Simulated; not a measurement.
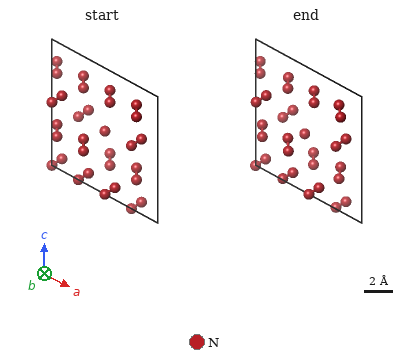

The structure of a defect cell of composition N (cell charge −1) before (left) and after (right) a relaxation, at one scale.

Style: ball-and-stick. Shown: the cell of the calculation (origin shifted), along the b axis.

Case: N vacancy (site f), charge -1, atoms relaxed at the host's cell.

All numbers below come from DFT PBE+D3(BJ), scalar-relativistic, plane waves, PAW.

The input:
```yaml
crystal:
  lattice:
    - [0.0, -8.1886406043, 5.3249595272]
    - [0.0, 8.1886406043, 5.3249595272]
    - [-8.1886406043, 0.0, -5.3249595272]
  atoms:
    - { symbol: "N", position: [0.7975642504, 0.25, 0.0475642504] }
    - { symbol: "N", position: [0.2975642504, 0.75, 0.0475642504] }
    - { symbol: "N", position: [0.5475642504, 0.5, 0.0475642504] }
    - { symbol: "N", position: [0.2975642504, 0.25, 0.5475642504] }
    - { symbol: "N", position: [0.5475642504, 0.0, 0.5475642504] }
    - { symbol: "N", position: [0.0475642504, 0.5, 0.5475642504] }
    - { symbol: "N", position: [0.7975642504, 0.75, 0.5475642504] }
    - { symbol: "N", position: [0.5, 0.2024357496, 0.2024357496] }
    - { symbol: "N", position: [0.25, 0.4524357496, 0.2024357496] }
    - { symbol: "N", position: [0.75, 0.9524357496, 0.2024357496] }
    - { symbol: "N", position: [0.0, 0.7024357496, 0.2024357496] }
    - { symbol: "N", position: [0.75, 0.4524357496, 0.7024357496] }
    - { symbol: "N", position: [0.0, 0.2024357496, 0.7024357496] }
    - { symbol: "N", position: [0.5, 0.7024357496, 0.7024357496] }
    - { symbol: "N", position: [0.25, 0.9524357496, 0.7024357496] }
    - { symbol: "N", position: [0.4524357496, 0.0, 0.4524357496] }
    - { symbol: "N", position: [0.2024357496, 0.25, 0.4524357496] }
    - { symbol: "N", position: [0.7024357496, 0.75, 0.4524357496] }
    - { symbol: "N", position: [0.9524357496, 0.5, 0.4524357496] }
    - { symbol: "N", position: [0.7024357496, 0.25, 0.9524357496] }
    - { symbol: "N", position: [0.9524357496, 0.0, 0.9524357496], spin: 2.0 }
    - { symbol: "N", position: [0.4524357496, 0.5, 0.9524357496] }
    - { symbol: "N", position: [0.2024357496, 0.75, 0.9524357496] }
    - { symbol: "N", position: [0.5, 0.2975642504, 0.2975642504] }
    - { symbol: "N", position: [0.25, 0.5475642504, 0.2975642504] }
    - { symbol: "N", position: [0.75, 0.0475642504, 0.2975642504] }
    - { symbol: "N", position: [0.0, 0.7975642504, 0.2975642504] }
    - { symbol: "N", position: [0.75, 0.5475642504, 0.7975642504] }
    - { symbol: "N", position: [0.0, 0.2975642504, 0.7975642504] }
    - { symbol: "N", position: [0.5, 0.7975642504, 0.7975642504] }
    - { symbol: "N", position: [0.25, 0.0475642504, 0.7975642504] }
  host:
    lattice:
      - [4.0943203022, 0.0, 0.0]
      - [0.0, 4.0943203022, 0.0]
      - [0.0, 0.0, 5.3249595272]
    atoms:
      - { symbol: "N", position: [0.9048714992, 0.9048714992, 0.0] }
      - { symbol: "N", position: [0.5951285008, 0.4048714992, 0.5] }
      - { symbol: "N", position: [0.0951285008, 0.0951285008, 0.0] }
      - { symbol: "N", position: [0.4048714992, 0.5951285008, 0.5] }
total_charge: -1
basis:
  ecutwfc: 420
  xc_grid: 2
kpoints:
  mp_grid: { grid: [2, 2, 2], shift: [0.5, 0.5, 0.5] }
hamiltonian:
  xc: pbe
  dispersion: d3bj
scf:
  occupations: { method: gaussian, width: 0.01 }
output:
  forces: true
  stress: false
  eigenvalues: true
  populations: true
  charged_corrections:
    defect_position: [0.04756425, 0.0, 0.04756425]
    epsilon: [[1.6577, 0.0, 0.0], [0.0, 1.6577, 0.0], [0.0, 0.0, 1.5184]]
  write_density: true
  write_potential: true
  elf: true
  volumetric_format: npy
magnetization:
  spin_polarized: true
relax:
  adjacent_minimum: "off"
  f_tol: 0.025
  max_steps: 45
```

Launched with:
```bash
dft run input.yaml --threads 4 --pin off --max-ram 6144MiB --backend cpu --events-out ev --progress --plain --runs-dir out
```

Question: Summarise the run.

Answer: Over 7 accepted moves (10 points after the start) the energy falls by 61.2 meV per cell of the calculation. The largest force component goes from 0.49 to 0.018 eV/Å. The line search rejected the trial steps at points 1, 3, 9 of the run, counted from 0. N21 moves most: 0.45 Å along [−1 0 −1]. The cell doesn't change. Near-neighbour distances that change, for instance: N1–N20 1.102 → 1.107 Å.

Limits of the set-up: the cell is charged, on a uniform background, and energies carry no finite-size correction.

Time and hardware: the PBE+D3(BJ) relaxation behind this (31 atoms in its input) needed 5.4 min of wall time on 4 threads of Arm Neoverse V2, with a peak memory of 1.9 GiB. The machine was shared, and the program was a development build.
